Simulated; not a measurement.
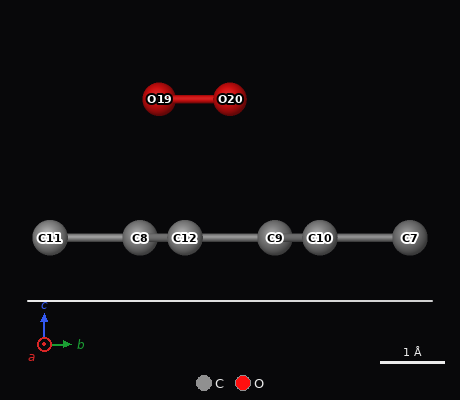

Starting structure of a slab of composition C9O (cut from the R-3m phase). A ball-and-stick model of the cell of the calculation, outlined in the plane, without the vacuum (origin shifted), seen along the a axis.

Case: 1 O2 a cell, flat, over a hollow C-C site. The slab is the (0 0 1) face of C with O2 on it. 1 atoms are held fixed.

All numbers below come from DFT PBE+D3(BJ), scalar-relativistic, plane waves, PAW.

Input
```yaml
crystal:
  lattice:
    - [7.3951485247, 0.0, 0.0]
    - [-3.6975742623, 6.4043864871, 0.0]
    - [0.0, 0.0, 18.0016100066]
  atoms:
    - { symbol: C, position: [0.5555555556, 0.4444444444, 0.4444046948] }
    - { symbol: C, position: [0.5555555556, 0.7777777778, 0.4444046948] }
    - { symbol: C, position: [0.5555555556, 0.1111111111, 0.4444046948] }
    - { symbol: C, position: [0.8888888889, 0.4444444444, 0.4444046948] }
    - { symbol: C, position: [0.8888888889, 0.7777777778, 0.4444046948] }
    - { symbol: C, position: [0.8888888889, 0.1111111111, 0.4444046948] }
    - { symbol: C, position: [0.2222222222, 0.4444444444, 0.4444046948] }
    - { symbol: C, position: [0.2222222222, 0.7777777778, 0.4444046948] }
    - { symbol: C, position: [0.2222222222, 0.1111111111, 0.4444046948] }
    - { symbol: C, position: [0.4444444444, 0.2222222222, 0.4444941315] }
    - { symbol: C, position: [0.4444444444, 0.5555555556, 0.4444941315] }
    - { symbol: C, position: [0.4444444444, 0.8888888889, 0.4444941315] }
    - { symbol: C, position: [0.7777777778, 0.2222222222, 0.4444941315] }
    - { symbol: C, position: [0.7777777778, 0.5555555556, 0.4444941315] }
    - { symbol: C, position: [0.7777777778, 0.8888888889, 0.4444941315] }
    - { symbol: C, position: [0.1111111111, 0.2222222222, 0.4444941315] }
    - { symbol: C, position: [0.1111111111, 0.5555555556, 0.4444941315] }
    - { symbol: C, position: [0.1111111111, 0.8888888889, 0.4444941315] }
    - { symbol: O, position: [-0.1578122629, -0.1748578656, 0.5661499167], spin: 2.0 }
    - { symbol: O, position: [0.0, 0.0, 0.5661499167] }
basis:
  ecutwfc: 420
kpoints:
  mp_grid: { grid: [3, 3, 1] }
hamiltonian:
  xc: pbe
  dispersion: d3bj
scf:
  occupations: { method: gaussian, width: 0.05 }
output:
  forces: true
  eigenvalues: true
  populations: true
  write_density: true
  write_potential: true
  elf: true
  volumetric_format: npy
magnetization:
  spin_polarized: true
relax:
  adjacent_minimum: "off"
  f_tol: 0.04
  max_steps: 100
  constraints: [{ sites: [0] }]
efield:
  axis: 3
  dipole_correction: true
  ramp_width: 0.04
```

Command:
```bash
dft run input.yaml --threads 2 --pin off --max-ram 5120MiB --backend cpu --events-out ev --progress --plain --runs-dir out
```

**What does the optimiser find from here?**

The largest moves, 1.13 Å, are those of O19 and O20. O20 goes at 33° to the normal (+c side). By element the largest moves are O 1.13 Å, C 0.01 Å. The cell stays as it was. Near-neighbour distances that change, for instance: O19–O20 1.235 → 1.225 Å. After 11 accepted moves (12 points after the start) the energy has fallen by 0.861 eV per cell of the calculation. Largest force component: 1.6 eV/Å at the start, 0.017 eV/Å at the end. The line search rejected the trial step at point 6 of the run, counted from 0. The run took 15 min on 2 threads of Arm Neoverse V1, with other jobs on the host, peak memory 1.3 GiB.

Step by step:

| step | E − E(0), meV/atom | largest force component, eV/Å | note |
| --- | --- | --- | --- |
| 0 | 0.00 | 1.6446 |  |
| 1 | -23.21 | 0.8359 |  |
| 2 | -34.78 | 0.3723 |  |
| 3 | -39.64 | 0.2030 |  |
| 4 | -41.95 | 0.0956 |  |
| 5 | -42.85 | 0.0972 |  |
| 6 | -42.43 | 1.0727 | rejected |
| 7 | -42.94 | 0.0406 |  |
| 8 | -43.00 | 0.0099 |  |
| 9 | -43.01 | 0.0064 |  |
| 10 | -43.03 | 0.0584 |  |
| 11 | -43.04 | 0.0375 |  |
| 12 | -43.04 | 0.0168 |  |

The end point in the same view:

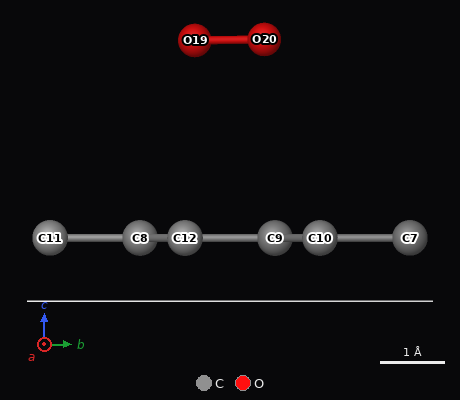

Limits of the set-up: the periodic images lie only 7.4 Å apart, so the values are limited by the cell's size.
